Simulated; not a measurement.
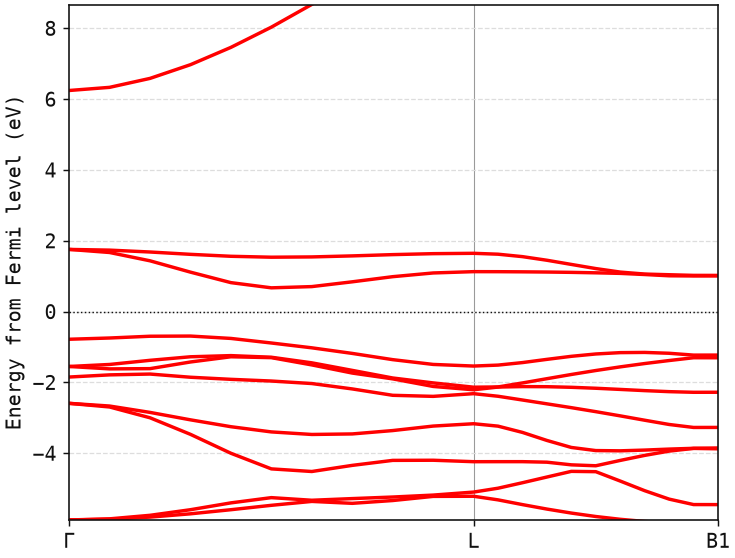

Band structure. Energies are counted from the Fermi level.

Input of the run:

```yaml
crystal:
  lattice:
    - [1.4021288975, 0.8095194964, 6.9742947559]
    - [-1.4021288975, 0.8095194964, 6.9742947559]
    - [0.0, -1.6190389928, 6.9742947559]
  atoms:
    - { symbol: Ni, position: [0.0, 0.0, 0.0], spin: 1.0 }
    - { symbol: O, position: [0.378789, 0.378789, 0.378789] }
    - { symbol: O, position: [0.621211, 0.621211, 0.621211] }
kpoints:
  mp_grid: { grid: [11, 11, 11] }
  band_path:
    path: [[0.0, 0.0, 0.0], [0.5, 0.0, 0.0], [0.5, 0.175648454, -0.175648454]]
    npoints: 10
scf:
  occupations: { method: fermi_dirac, width: 0.05 }
hamiltonian:
  xc: pbe
  pseudopotentials: { kind: all_electron, lapw: { basis_error: 0.002 } }
magnetization:
  spin_polarized: true
output:
  forces: true
  stress: true
  eigenvalues: true
```

System: NiO2, space group R-3m, 3 atoms in the primitive cell.

Method: PBE, all-electron LAPW, collinear spin, ferromagnetic start that ends with little or no moment, no spin-orbit coupling, 11×11×11 k mesh, Fermi-Dirac smearing of 0.05 eV.

### Is there a gap? Give its size, its kind and where the band edges lie.

The material is gapped. The gap along this path is 1.36 eV and indirect, from the valence-band top between Γ and L to the conduction-band bottom between Γ and L; the smallest direct gap is 1.56 eV, between Γ and L. At Γ the top valence band lies only 0.09 eV lower.

### How much do the top valence band and the lowest conduction band disperse along the path?

The top valence band spans 0.8 eV and the lowest conduction band 1.1 eV.

### What are the direct gaps at B1, Γ and L?

The direct gaps are 2.24 eV at B1, 2.54 eV at Γ and 2.67 eV at L.

LDA, GGA and most meta-GGA functionals understate gaps. The cell comes from a database of computed structures, and whether it is the stable form of this composition wasn't checked. In reduced coordinates of the cell that was run, L is (0.5, 0, 0) and B1 is (0.5, 0.176, −0.176).

Timing: the PBE band structure behind this (3 atoms in its input) took 2.6 min of wall time on 4 threads of Intel Xeon at 2.5 GHz (Skylake/Cascade Lake), with a peak memory of 1.2 GiB. Launch command: `dft run input.yaml --threads 4 --pin off --max-ram 12288MiB --backend cpu --events-out ev --progress --plain --runs-dir out`. The host was shared, so the time is rough. The program was a development build.
